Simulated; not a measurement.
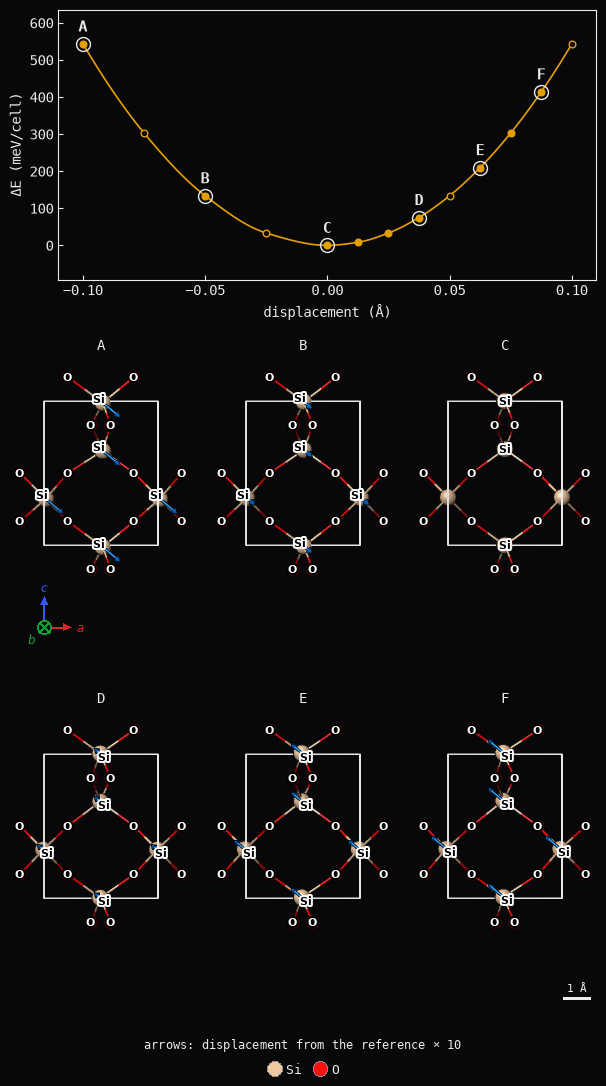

Energy scan for solid SiO2 (P6_422), in which the whole Si sublattice is shifted rigidly, towards the nearest copy of atom 2 (Si) at 3.121 Å, all else fixed. The lettered frames are marked on the plot. Hollow markers are points alike by symmetry, not computed again. A ball-and-stick model of the cell of the calculation, seen along the b axis. Blue arrows: displacements from the reference.

The calculation used an electronic-structure code, DFT LDA, scalar-relativistic, plane waves, PAW. Set-up: plane-wave cutoff 420 eV; k-point mesh 6 × 6 × 4; occupations gaussian; smearing width 0.05 eV; no spin polarisation. Energies (free energies at the smearing named) are counted from the relaxed crystal.

**Describe the profile.**

The lowest computed point lies at the displacement 0.00 Å (0 meV/cell). The curvature at zero is about 110 eV/Å² per cell. The well is symmetric. At the highest point the shortest interatomic distance is 1.51 Å, against 1.60 Å in the reference. The distortion takes the space group from P6_422 to P1.

The computed points:

| displacement (Å) | ΔE (meV/cell) |
| --- | --- |
| −0.1000 | 543 |
| −0.0750 | 303 |
| −0.0500 | 134 |
| −0.0250 | 33 |
| 0.0000 | 0 |
| 0.0125 | 8 |
| 0.0250 | 33 |
| 0.0375 | 75 |
| 0.0500 | 134 |
| 0.0625 | 210 |
| 0.0750 | 303 |
| 0.0875 | 414 |
| 0.1000 | 543 |

Points that are alike by symmetry were computed once.

Run times: 9 of the runs behind this (LDA single point; inputs of 9 atoms) needed 7.9 to 21 s of wall time each (median 9.6 s), on 2 threads of AMD EPYC (Zen 3) or virtual AMD Turin (Zen 5). Launch command: `dft run input.yaml --threads 2 --pin off --max-ram 5120MiB --backend cpu --events-out ev --progress --plain --runs-dir out`. The hosts were shared, so the times are rough. The program was a development build.
